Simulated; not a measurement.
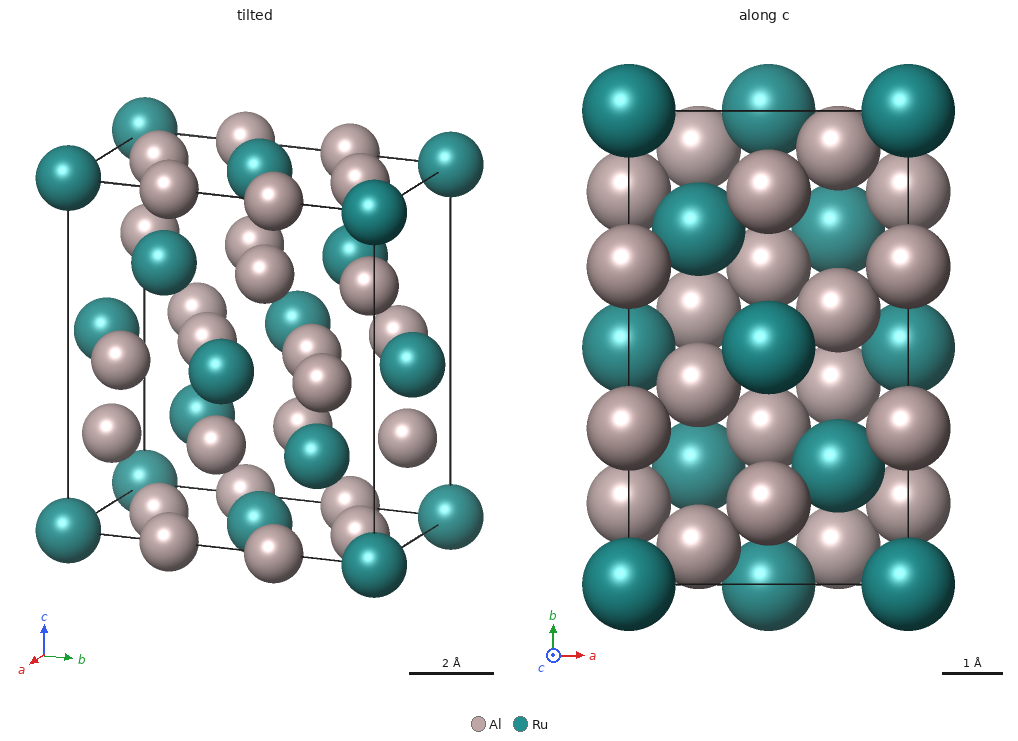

This spheres-only model is shown slightly off an axis and along the c axis. Atoms at the boundary of the conventional unit cell (the box) are drawn once for each face, edge or corner they touch. Cell: a = 4.71 Å, b = 7.98 Å, c = 8.78 Å, α = 90.00°, β = 90.00°, γ = 90.00°.

Origin of the cell: a structure listed in the Materials Project. Earlier steps of the study may have refined or changed the cell and positions. The program was used for an electronic-structure calculation on it.

> Describe the crystal.

The solid is Al2Ru. The space group is Fddd (No. 70); the lattice is face-centred orthorhombic. The cell comprises 8 formula units: 16 Al, 8 Ru. Al is linked to five Al and five Ru (about 2.6 to 2.7 Å to Al, 2.6 to 2.7 Å to Ru). The Ru atoms are each bonded to ten Al at about 2.6 to 2.7 Å. Some metal-metal contacts may not be counted.

Electronic-structure method: DFT r2SCAN, scalar-relativistic, plane waves, PAW. Parameters: E_cut = 500 eV, k-points about 0.17 Å⁻¹ apart, Gaussian smearing of 0.01 eV, no spin polarisation.

> Predict the gap.

A semiconductor at this level, with a gap of 0.17 eV, indirect.

> List the Bader charges.

Al +1.76 e; Ru -3.52 e.

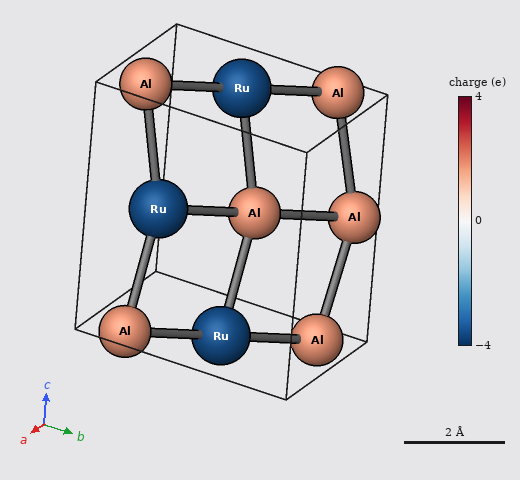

The atoms coloured by those charges. The run's cell of 6 atoms is drawn in a reduced setting, so axes and origin can differ from the first picture.

> Is the structure in equilibrium?

Yes. All forces vanish to within 0.01 eV/Å. The pressure is 0.0 GPa, close to zero.

Time and hardware: a run of the r2SCAN single point behind this (6 atoms in its input) took 2.4 min on one thread of Intel Xeon 6975P-C (Granite Rapids), with a peak memory of 1.4 GiB. The command was `dft run input.yaml --threads 1 --pin off --max-ram 2560MiB --backend cpu --events-out ev --progress --plain --runs-dir out`. The host was shared with other jobs. The program was a development build.
